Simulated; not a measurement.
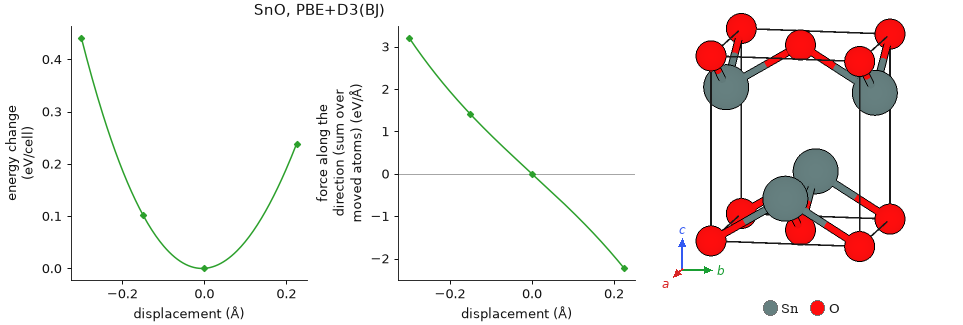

The plot gives the computed energy change and force along the direction (sum over moved atoms) against displacement for SnO, space group P4/nmm (No. 129). The cell is drawn beside the plot.

Starting cell:
```yaml
crystal:
  lattice:
    - [3.83710, 0.00000, 0.00000]
    - [0.00000, 3.83710, 0.00000]
    - [0.00000, 0.00000, 4.76213]
  atoms:
    - { symbol: Sn, position: [0.00000, 0.50000, 0.24324] }
    - { symbol: Sn, position: [0.50000, 0.00000, 0.75676] }
    - { symbol: O, position: [0.00000, 0.00000, 0.00000] }
    - { symbol: O, position: [0.50000, 0.50000, 0.00000] }
```

Calculation: all atoms of one element of a crystal moved along a line, all else fixed, by plane-wave density functional theory with PAW datasets, free energies less that of the undisturbed cell; scalar-relativistic. Level: PBE with D3(BJ), no spin polarisation.

- wave cutoff: 420 eV
- k mesh: 12×12×10
- occupations: Gaussian
- smearing width: 0.15 eV
- k shift: (0, 0, 0) (mesh steps)
- start: relaxed
- moved element: Sn
- direction: (0.5774, 0.5774, 0.5774) (Cartesian unit vector)

### Does the undistorted structure sit at the bottom of the curve?

Yes: the energy rises on both sides of the starting structure, which is therefore a minimum along this path.

### How does the force along the direction (sum over moved atoms) vary with displacement?

It falls from 3.21 eV/Å at displacement −0.300 Å to −2.23 eV/Å at 0.225 Å, and changes sign near 0.00 Å.

Cost: 4 of the runs behind this (PBE+D3(BJ) single point; inputs of 4 atoms) took 10 to 73 s of wall time each, on 1 to 2 threads of Arm Neoverse V1 or Arm Neoverse V2. Launch command of the longest: `dft run input.yaml --threads 1 --pin off --max-ram 2560MiB --backend cpu --events-out ev --progress --plain --runs-dir out`. The hosts were shared, and the program was a development build.
